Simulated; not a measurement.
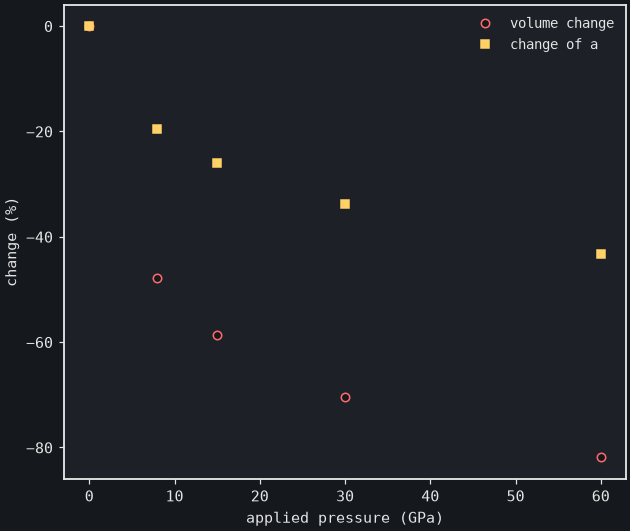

The figure shows the volume change and change of a against applied pressure for K, space group P6_3/mmc (No. 194).

Cell as given: a = 4.658 Å, b = 4.658 Å, c = 15.148 Å, α = 90.00°, β = 90.00°, γ = 120.00°; 4 atoms.

Computed with an electronic-structure code: volume, enthalpy and cell of a crystal along a series of hydrostatic pressures at zero temperature, keeping its symmetry; changes are against the given cell; the k mesh follows the cell and the gap; plane waves with PAW datasets, Γ-centred k mesh. Level: PBEsol, no spin polarisation.

- wave cutoff: 420 eV
- occupations: Gaussian
- k mesh at zero pressure: 12×12×4
- smearing width at zero pressure: 0.1 eV

The change of b equals the change of a.

The point at applied pressure 3 GPa is left out of the plot. What does the calculation give there?

```
applied pressure (GPa)  volume change (%)  change of a (%)
                     3             -32.22           -12.13
```

Time and hardware: 6 timed runs behind this (inputs of 4 atoms) took 28 to 76 s of wall time each (median 56 s), on one thread of Arm Neoverse V2. Of these: PBEsol cell relaxation, 76 s. The hosts were shared, and the program was a development build.
